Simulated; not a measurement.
Input file:

```
crystal:
  lattice:
    - [-2.1, 2.1, 4.0]
    - [2.1, -2.1, 4.0]
    - [2.1, 2.1, -4.0]
  atoms:
    - { symbol: Mo, position: [0.258, 0.258, 0.0] }
    - { symbol: Mo, position: [0.008, 0.508, 0.5] }
    - { symbol: Mo, position: [0.492, 0.992, 0.5] }
    - { symbol: Mo, position: [0.742, 0.742, 0.0] }
    - { symbol: "N", position: [0.0, 0.0, 0.0] }
    - { symbol: "N", position: [0.75, 0.25, 0.5] }
basis:
  ecutwfc: 420
kpoints:
  mp_grid: { grid: [12, 12, 12] }
hamiltonian:
  xc: pbesol
scf:
  occupations: { method: gaussian, width: 0.1 }
output:
  forces: true
  stress: true
  eigenvalues: true
  write_density: true
  write_potential: true
  elf: true
  volumetric_format: npy
```

Run with:

```sh
dft run input.yaml --threads 1 --pin off --max-ram 2560MiB --backend cpu --events-out ev --progress --plain --runs-dir out
```

Below, planes, directions and counts refer to the conventional cell (a = 4.20 Å, b = 4.20 Å, c = 8.00 Å, α = 90.00°, β = 90.00°, γ = 90.00°).

Space group I4₁/amd; computed without spin polarisation.

Method: DFT PBEsol, scalar-relativistic, plane waves, PAW.

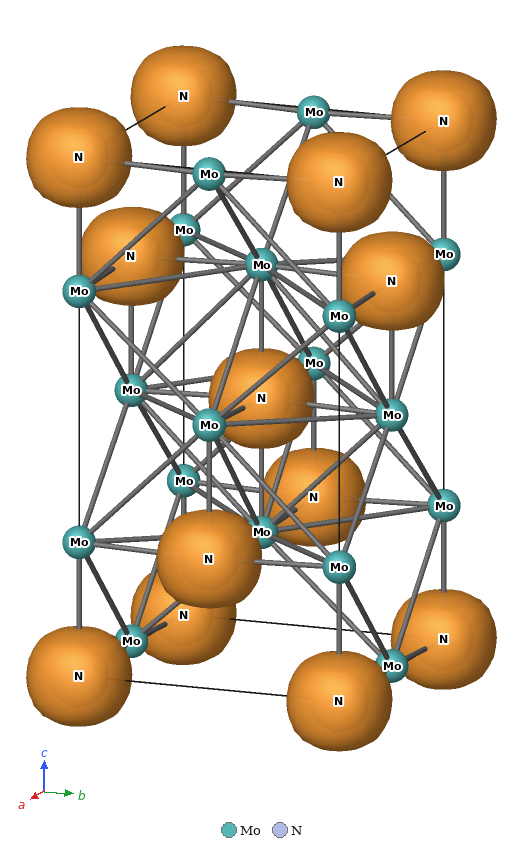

Mo$_{2}$N. Isosurface of the electron localisation function at 0.7 (orange), seen slightly off an axis. Only the valence region is drawn (cores and ρ < 0.01 e/Å³ removed). Sticks mark near contacts.

Core electrons are frozen (PAW), and the valence fields are smoothed inside the atomic spheres.

Describe the localisation domains.

Answer. The surface consists of four regions wrapped around N (the valence shell of each), counted in one cell of 12 atoms. Any copies at cell faces, edges or corners count once.

Values along some short contacts:
Mo–N (2.06 Å): the ELF peaks at about 0.80 in the valence shell of N, 0.6 Å from its nucleus, and drops to about 0.20 between the two atoms. Mo–Mo (2.81 Å): the ELF is about 0.35 at the midpoint.

Metal or insulator at this level of theory?

Answer. It has no gap at the Fermi level in this calculation; for some compounds with open d or f shells that is a failure of the functional, or of the magnetic order tried, and not a property.

Cost: the PBEsol single point behind this (6 atoms in its input) took 36 s of wall time on one thread of Arm Neoverse V2, with a peak memory of 0.55 GiB. The host was shared, so the time is rough. The program was a development build.
